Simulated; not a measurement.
# Single-point calculation, with input and output: C (part 2 of 3)

C (slab, 17 atoms in the cell); DFT, PBEsol, plane waves, PAW, spin-polarised; cutoff 420 eV, 11×11×1 k-mesh, Gaussian smearing of 0.05 eV, collinear spins. The structure derives from an entry of the Crystallography Open Database. Some settings of this run were made unusual or wrong on purpose.

Geometry of the input (Å; fractional positions):
```
2.5129  0.0000  0.0000
0.0000  2.5129  0.0000
0.0000  0.0000  29.2152
C  0.0000  0.5000  0.2567
C  0.0000  0.0000  0.2871
C  0.5000  0.0000  0.3175
C  0.5000  0.5000  0.3479
C  0.0000  0.5000  0.3784
C  0.0000  0.0000  0.4088
C  0.5000  0.0000  0.4392
C  0.5000  0.5000  0.4696
C  0.0000  0.5000  0.5000
C  0.0000  0.0000  0.5304
C  0.5000  0.0000  0.5608
C  0.5000  0.5000  0.5912
C  0.0000  0.5000  0.6216
C  0.0000  0.0000  0.6521
C  0.5000  0.0000  0.6825
C  0.5000  0.5000  0.7129
C  0.0000  0.5000  0.7433
```

What the program printed, continued
```
SCF iter   1: F=—  HF=-4174.439041 eV  |F-HF|=—  |Δ(HF+E_count)|=         —  Δρ=5.88e-2 (↑5.45e-2 ↓5.88e-2)  dr2=1.33e1  dr2_m=2.16e0  M=7.000 μB ∫|m|=7.000 μB  β_m=1.00  ethr=3.10e-3  p=-0.000 e·Å  D=-6.42e-14 V/Å  ΔV_dip=0.00 eV  dr2_dipole=8.21e-7  V_vac-E_F(+/−)=3.34/3.34 eV  ⟨swp⟩=9.3  Hψ=23822  notcnv=0  defer=100
efield: sawtooth ramp at fractional position 0.9800 (placed from the atoms, in the widest stretch of the axis that holds none; the zero of the levels goes with the place), width 0.0400; the density the first Hamiltonian is built on has a dipole p = -0.000 e·Å; the dipole correction subtracts the counter field D = -6.42e-14 V/Å, which shifts the + side's vacuum level by +0.00 eV against the − side's; the planar-averaged density in the ramp window peaks in size at 3.6e-7 e/Å³
preconditioner: auto → LDOS  [metal: Δε(μ)=0.003 eV  Ē_g=16.611 eV  σ=0.050 eV  W_gap=0.03  n_scr=20 (ndim 8)  ℏωp=22.5 eV  f_vac=0.414  D(μ)=3.16/eV (n_scr^D=16)]
spin=Collinear: LDOS preconditioning applied to the charge; magnetization (m = ρ↑ − ρ↓) channel mixes plain (no charge-response kernel on spin).
SCF iter   2: F=—  HF=-4186.374372 eV  |F-HF|=—  |Δ(HF+E_count)|=         —  Δρ=4.58e-2 (↑3.74e-2 ↓4.58e-2)  dr2=6.17e0  dr2_m=9.66e-1  M=2.084 μB ∫|m|=2.141 μB  β_m=0.30  ethr=3.10e-3  p=-0.000 e·Å  D=-4.09e-4 V/Å  ΔV_dip=0.01 eV  dr2_dipole=8.62e-3  V_vac-E_F(+/−)=6.69/6.68 eV  ⟨swp⟩=3.0  Hψ=7647  notcnv=0  defer=906
Mixer restart at iter 2: flushing history
SCF iter   3: F=—  HF=-4185.677248 eV  |F-HF|=—  |Δ(HF+E_count)|=   6.97e-1  Δρ=3.20e-2 (↑2.73e-2 ↓3.20e-2)  dr2=2.69e0  dr2_m=6.42e-1  M=1.792 μB ∫|m|=1.840 μB  β_m=0.30  ethr=3.10e-3  p=-0.000 e·Å  D=-2.66e-4 V/Å  ΔV_dip=0.01 eV  dr2_dipole=3.46e-2  V_vac-E_F(+/−)=6.86/6.85 eV  ⟨swp⟩=3.0  Hψ=6461  notcnv=0  defer=1028  κ⁻¹=1.0e0(r=1)
SCF iter   4: F=—  HF=-4185.307603 eV  |F-HF|=—  |Δ(HF+E_count)|=   3.70e-1  Δρ=1.83e-2 (↑1.83e-2 ↓1.66e-2)  dr2=2.70e-1  dr2_m=4.75e-1  M=1.455 μB ∫|m|=1.503 μB  β_m=0.30  ethr=3.10e-3  p=0.000 e·Å  D=2.81e-4 V/Å  ΔV_dip=-0.01 eV  dr2_dipole=2.55e-2  V_vac-E_F(+/−)=6.93/6.93 eV  ⟨swp⟩=2.4  Hψ=6340  notcnv=0  defer=1029  κ⁻¹=8.1e-3(r=2)
SCF iter   5: F=—  HF=-4185.538822 eV  |F-HF|=—  |Δ(HF+E_count)|=   2.31e-1  Δρ=1.43e-2 (↑1.43e-2 ↓1.29e-2)  dr2=1.08e-1  dr2_m=3.00e-1  M=1.301 μB ∫|m|=1.347 μB  β_m=0.30  ethr=3.97e-4  p=0.001 e·Å  D=5.55e-4 V/Å  ΔV_dip=-0.02 eV  dr2_dipole=3.53e-3  V_vac-E_F(+/−)=7.04/7.05 eV  ⟨swp⟩=2.6  Hψ=6576  notcnv=0  defer=1031  κ⁻¹=4.4e-3(r=3)
SCF iter   6: F=—  HF=-4185.700963 eV  |F-HF|=—  |Δ(HF+E_count)|=   1.62e-1  Δρ=1.15e-2 (↑1.15e-2 ↓1.07e-2)  dr2=2.32e-2  dr2_m=2.06e-1  M=1.144 μB ∫|m|=1.188 μB  β_m=0.30  ethr=1.59e-4  p=0.001 e·Å  D=7.04e-4 V/Å  ΔV_dip=-0.02 eV  dr2_dipole=2.67e-4  V_vac-E_F(+/−)=7.03/7.05 eV  ⟨swp⟩=3.0  Hψ=5923  notcnv=0  defer=1033  κ⁻¹=3.9e-4(r=4)
SCF iter   7: F=—  HF=-4185.802091 eV  |F-HF|=—  |Δ(HF+E_count)|=   1.01e-1  Δρ=8.50e-3 (↑8.50e-3 ↓8.17e-3)  dr2=4.71e-3  dr2_m=1.17e-1  M=1.116 μB ∫|m|=1.154 μB  β_m=0.30  ethr=3.41e-5  p=0.001 e·Å  D=6.85e-4 V/Å  ΔV_dip=-0.02 eV  dr2_dipole=2.18e-4  V_vac-E_F(+/−)=7.07/7.09 eV  ⟨swp⟩=2.7  Hψ=5328  notcnv=0  defer=1033  κ⁻¹=3.4e-4(r=5)
SCF iter   8: F=—  HF=-4185.861070 eV  |F-HF|=—  |Δ(HF+E_count)|=   5.90e-2  Δρ=7.26e-3 (↑7.26e-3 ↓6.86e-3)  dr2=2.93e-3  dr2_m=8.41e-2  M=1.012 μB ∫|m|=1.056 μB  β_m=0.63  ethr=6.92e-6  p=0.001 e·Å  D=7.04e-4 V/Å  ΔV_dip=-0.02 eV  dr2_dipole=1.95e-3  V_vac-E_F(+/−)=7.09/7.11 eV  ⟨swp⟩=2.8  Hψ=6237  notcnv=0  defer=1033
Mixer restart at iter 8: flushing history
spin-set hold released at iteration 8 (site moments contracting): the magnetisation degrees of freedom join the quasi-Newton model from the next iteration; the mixer history was flushed
SCF iter   9: F=—  HF=-4185.936789 eV  |F-HF|=—  |Δ(HF+E_count)|=   7.57e-2  Δρ=4.92e-3 (↑4.92e-3 ↓4.42e-3)  dr2=1.10e-2  dr2_m=3.65e-2  M=0.852 μB ∫|m|=0.910 μB  β_m=0.58  ethr=4.32e-6  p=0.001 e·Å  D=6.44e-4 V/Å  ΔV_dip=-0.02 eV  dr2_dipole=9.15e-3  V_vac-E_F(+/−)=7.18/7.20 eV  ⟨swp⟩=3.1  Hψ=7682  notcnv=0  defer=1032
density mixer auto → msr1: a metal under ldos (density of states about μ 0.53 of a free-electron gas's, 20 screened modes)
SCF iter  10: F=—  HF=-4185.998050 eV  |F-HF|=—  |Δ(HF+E_count)|=   6.13e-2  Δρ=4.71e-3 (↑4.71e-3 ↓3.56e-3)  dr2=7.23e-3  dr2_m=2.81e-2  M=0.500 μB ∫|m|=0.616 μB  β_m=0.79  ethr=4.32e-6  p=0.000 e·Å  D=1.88e-4 V/Å  ΔV_dip=-0.01 eV  dr2_dipole=4.23e-4  V_vac-E_F(+/−)=7.21/7.22 eV  ⟨swp⟩=3.8  Hψ=8369  notcnv=0  defer=1037
SCF iter  11: F=—  HF=-4186.049046 eV  |F-HF|=—  |Δ(HF+E_count)|=   5.10e-2  Δρ=2.50e-3 (↑2.50e-3 ↓1.44e-3)  dr2=6.60e-3  dr2_m=5.83e-3  M=0.261 μB ∫|m|=0.381 μB  β_m=0.90  ethr=4.32e-6  p=-0.000 e·Å  D=-1.03e-4 V/Å  ΔV_dip=0.00 eV  dr2_dipole=5.01e-4  V_vac-E_F(+/−)=7.38/7.38 eV  ⟨swp⟩=4.1  Hψ=8015  notcnv=0  defer=1039
SCF iter  12: F=—  HF=-4186.052736 eV  |F-HF|=—  |Δ(HF+E_count)|=   3.69e-3  Δρ=2.01e-3 (↑2.01e-3 ↓1.76e-3)  dr2=5.83e-3  dr2_m=5.55e-3  M=0.269 μB ∫|m|=0.348 μB  β_m=0.80  ethr=4.32e-6  p=-0.000 e·Å  D=-1.22e-4 V/Å  ΔV_dip=0.00 eV  dr2_dipole=4.60e-4  V_vac-E_F(+/−)=7.41/7.41 eV  ⟨swp⟩=2.9  Hψ=6766  notcnv=0  defer=1052
SCF iter  13: F=—  HF=-4186.057644 eV  |F-HF|=—  |Δ(HF+E_count)|=   4.91e-3  Δρ=1.26e-3 (↑1.26e-3 ↓1.08e-3)  dr2=1.02e-3  dr2_m=2.22e-3  M=0.248 μB ∫|m|=0.305 μB  β_m=0.74  ethr=4.32e-6  p=-0.000 e·Å  D=-1.51e-4 V/Å  ΔV_dip=0.00 eV  dr2_dipole=2.29e-4  V_vac-E_F(+/−)=7.48/7.48 eV  ⟨swp⟩=3.3  Hψ=6013  notcnv=0  defer=1054
SCF iter  14: F=—  HF=-4186.060462 eV  |F-HF|=—  |Δ(HF+E_count)|=   2.82e-3  Δρ=4.14e-4 (↑4.14e-4 ↓3.72e-4)  dr2=5.46e-4  dr2_m=2.35e-4  M=0.223 μB ∫|m|=0.264 μB  β_m=0.72  ethr=1.50e-6  p=-0.000 e·Å  D=-1.63e-4 V/Å  ΔV_dip=0.00 eV  dr2_dipole=4.24e-4  V_vac-E_F(+/−)=7.53/7.53 eV  ⟨swp⟩=3.5  Hψ=6832  notcnv=0  defer=1055
SCF iter  15: F=—  HF=-4186.060557 eV  |F-HF|=—  |Δ(HF+E_count)|=   9.45e-5  Δρ=3.63e-4 (↑3.63e-4 ↓3.19e-4)  dr2=2.65e-4  dr2_m=1.85e-4  M=0.218 μB ∫|m|=0.258 μB  β_m=0.86  ethr=8.03e-7  p=-0.000 e·Å  D=-1.09e-4 V/Å  ΔV_dip=0.00 eV  dr2_dipole=2.44e-4  V_vac-E_F(+/−)=7.53/7.53 eV  ⟨swp⟩=2.2  Hψ=4191  notcnv=0  defer=1055
SCF iter  16: F=—  HF=-4186.060658 eV  |F-HF|=—  |Δ(HF+E_count)|=   1.01e-4  Δρ=3.82e-4 (↑3.82e-4 ↓2.89e-4)  dr2=9.76e-5  dr2_m=1.81e-4  M=0.214 μB ∫|m|=0.251 μB  β_m=0.81  ethr=3.90e-7  p=-0.000 e·Å  D=-5.97e-6 V/Å  ΔV_dip=0.00 eV  dr2_dipole=5.59e-6  V_vac-E_F(+/−)=7.53/7.53 eV  ⟨swp⟩=2.7  Hψ=4888  notcnv=0  defer=1055
SCF iter  17: F=—  HF=-4186.060934 eV  |F-HF|=—  |Δ(HF+E_count)|=   2.76e-4  Δρ=2.42e-4 (↑2.42e-4 ↓1.77e-4)  dr2=5.44e-5  dr2_m=7.04e-5  M=0.198 μB ∫|m|=0.231 μB  β_m=0.91  ethr=1.44e-7  p=0.000 e·Å  D=4.90e-6 V/Å  ΔV_dip=-0.00 eV  dr2_dipole=7.78e-8  V_vac-E_F(+/−)=7.54/7.54 eV  ⟨swp⟩=3.2  Hψ=6041  notcnv=0  defer=1054
SCF iter  18: F=—  HF=-4186.061079 eV  |F-HF|=—  |Δ(HF+E_count)|=   1.45e-4  Δρ=1.10e-4 (↑1.10e-4 ↓6.83e-5)  dr2=6.16e-5  dr2_m=1.13e-5  M=0.181 μB ∫|m|=0.211 μB  β_m=0.95  ethr=8.01e-8  p=0.000 e·Å  D=3.98e-6 V/Å  ΔV_dip=-0.00 eV  dr2_dipole=3.68e-6  V_vac-E_F(+/−)=7.55/7.55 eV  ⟨swp⟩=3.5  Hψ=6635  notcnv=0  defer=1054
SCF iter  19: F=—  HF=-4186.061084 eV  |F-HF|=—  |Δ(HF+E_count)|=   4.79e-6  Δρ=8.53e-5 (↑8.53e-5 ↓5.62e-5)  dr2=3.43e-5  dr2_m=7.47e-6  M=0.180 μB ∫|m|=0.208 μB  β_m=0.98  ethr=8.01e-8  p=-0.000 e·Å  D=-2.97e-7 V/Å  ΔV_dip=0.00 eV  dr2_dipole=1.32e-6  V_vac-E_F(+/−)=7.55/7.55 eV  ⟨swp⟩=1.5  Hψ=3091  notcnv=0  defer=1054
SCF iter  20: F=—  HF=-4186.061099 eV  |F-HF|=—  |Δ(HF+E_count)|=   1.44e-5  Δρ=2.97e-5 (↑2.97e-5 ↓2.41e-5)  dr2=4.92e-6  dr2_m=7.67e-7  M=0.173 μB ∫|m|=0.200 μB  β_m=0.78  ethr=5.04e-8  p=-0.000 e·Å  D=-5.26e-6 V/Å  ΔV_dip=0.00 eV  dr2_dipole=9.73e-9  V_vac-E_F(+/−)=7.54/7.54 eV  ⟨swp⟩=2.6  Hψ=5005  notcnv=0  defer=1054
SCF iter  21: F=—  HF=-4186.061100 eV  |F-HF|=—  |Δ(HF+E_count)|=   1.40e-6  Δρ=1.29e-5 (↑6.37e-6 ↓1.29e-5)  dr2=8.91e-7  dr2_m=8.08e-8  M=0.170 μB ∫|m|=0.197 μB  β_m=0.72  ethr=7.24e-9  p=-0.000 e·Å  D=-5.63e-6 V/Å  ΔV_dip=0.00 eV  dr2_dipole=4.82e-8  V_vac-E_F(+/−)=7.54/7.54 eV  ⟨swp⟩=3.4  Hψ=6809  notcnv=0  defer=1054
SCF iter  22: F=—  HF=-4186.061100 eV  |F-HF|=—  |Δ(HF+E_count)|=   5.55e-8  Δρ=7.56e-6 (↑3.37e-6 ↓7.56e-6)  dr2=9.79e-8  dr2_m=4.26e-8  M=0.170 μB ∫|m|=0.197 μB  β_m=0.86  ethr=1.47e-10  p=-0.000 e·Å  D=-3.22e-6 V/Å  ΔV_dip=0.00 eV  dr2_dipole=4.13e-9  V_vac-E_F(+/−)=7.54/7.54 eV  ⟨swp⟩=19.4  Hψ=32275  notcnv=0
SCF iter  23: F=—  HF=-4186.061100 eV  |F-HF|=—  |Δ(HF+E_count)|=   1.77e-7  Δρ=3.16e-6 (↑2.19e-6 ↓3.16e-6)  dr2=6.29e-8  dr2_m=5.12e-9  M=0.169 μB ∫|m|=0.196 μB  β_m=0.78  ethr=1.44e-10  p=-0.000 e·Å  D=-2.01e-6 V/Å  ΔV_dip=0.00 eV  dr2_dipole=1.22e-9  V_vac-E_F(+/−)=7.54/7.54 eV  ⟨swp⟩=9.7  Hψ=16671  notcnv=0
SCF iter  24: F=—  HF=-4186.061100 eV  |F-HF|=—  |Δ(HF+E_count)|=   2.59e-8  Δρ=1.23e-6 (↑1.23e-6 ↓1.07e-6)  dr2=1.03e-8  dr2_m=1.29e-9  M=0.169 μB ∫|m|=0.195 μB  β_m=0.74  ethr=9.25e-11  p=-0.000 e·Å  D=-9.11e-7 V/Å  ΔV_dip=0.00 eV  dr2_dipole=9.52e-10  V_vac-E_F(+/−)=7.54/7.54 eV  ⟨swp⟩=8.3  Hψ=14489  notcnv=0
SCF iter  25: F=—  HF=-4186.061100 eV  |F-HF|=—  |Δ(HF+E_count)|=   9.54e-9  Δρ=6.95e-7 (↑6.95e-7 ↓6.02e-7)  dr2=2.03e-9  dr2_m=5.61e-10  M=0.169 μB ∫|m|=0.195 μB  β_m=0.76  ethr=1.52e-11  p=-0.000 e·Å  D=-5.92e-7 V/Å  ΔV_dip=0.00 eV  dr2_dipole=9.26e-10  V_vac-E_F(+/−)=7.54/7.54 eV  ⟨swp⟩=6.4  Hψ=10520  notcnv=0
SCF iter  26: F=—  HF=-4186.061100 eV  |F-HF|=—  |Δ(HF+E_count)|=   1.29e-9  Δρ=4.96e-7 (↑4.96e-7 ↓3.42e-7)  dr2=7.52e-10  dr2_m=2.78e-10  M=0.169 μB ∫|m|=0.195 μB  β_m=0.88  ethr=2.98e-12  p=-0.000 e·Å  D=-3.89e-7 V/Å  ΔV_dip=0.00 eV  dr2_dipole=5.64e-10  V_vac-E_F(+/−)=7.54/7.54 eV  ⟨swp⟩=5.4  Hψ=9722  notcnv=0
SCF iter  27: F=—  HF=-4186.061100 eV  |F-HF|=—  |Δ(HF+E_count)|=   1.03e-9  Δρ=3.82e-7 (↑3.82e-7 ↓2.23e-7)  dr2=5.91e-10  dr2_m=1.27e-10  M=0.169 μB ∫|m|=0.195 μB  β_m=0.94  ethr=1.11e-12  p=-0.000 e·Å  D=-2.96e-7 V/Å  ΔV_dip=0.00 eV  dr2_dipole=4.01e-10  V_vac-E_F(+/−)=7.54/7.54 eV  ⟨swp⟩=5.0  Hψ=9306  notcnv=0
SCF iter  28: F=-4186.061100 eV  HF=-4186.061100 eV  |F-HF|=2.83e-10  |Δ(HF+E_count)|=  6.53e-10  Δρ=2.34e-7 (↑2.34e-7 ↓1.71e-7)  dr2=3.37e-10  dr2_m=3.66e-11  M=0.169 μB ∫|m|=0.195 μB  ethr=1.00e-12  p=-0.000 e·Å  D=-2.11e-7 V/Å  ΔV_dip=0.00 eV  dr2_dipole=1.75e-10  V_vac-E_F(+/−)=7.54/7.54 eV  ⟨swp⟩=5.5  Hψ=10139  notcnv=0
SCF 1 converged in 28 iterations: F = -4186.061100 eV  dr2 = 3.37e-10
  greatest PAW one-centre occupation: 0.666 electrons in one spin orbital (limit 2), on the C atom at site 0 (counted from 0), in its partial waves of l = 0
```

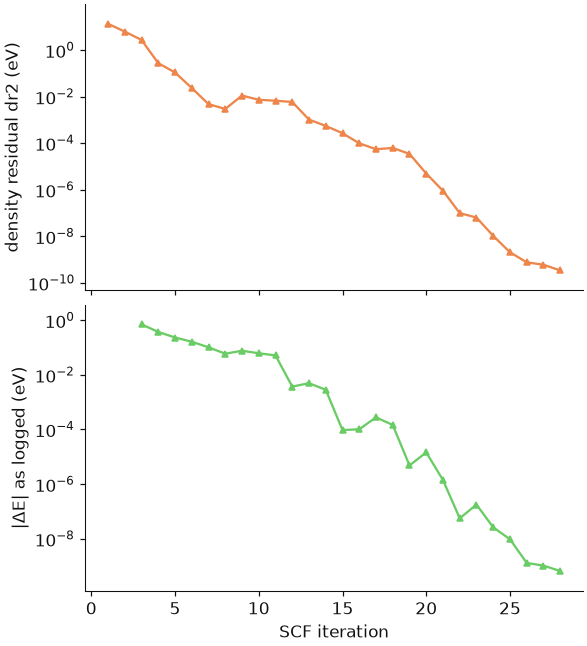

Fig. 1: Convergence of the self-consistent field: density residual dr2 and size of the energy change against the SCF iteration. The residual comes down, with one marked jump up, by a factor of about 4, at step 9.

Of two timed runs behind this (inputs of 17 atoms), the shorter took 15 s of wall time and the longer 53 s, on 2 threads of Intel Xeon 6975P-C (Granite Rapids). Among them: PBEsol single point, 15 s. Launch command: `dft run input.yaml --threads 2 --pin off --max-ram 5120MiB --backend cpu --events-out ev --progress --plain --runs-dir out`. The hosts were shared, so the times are rough. The program was a development build.
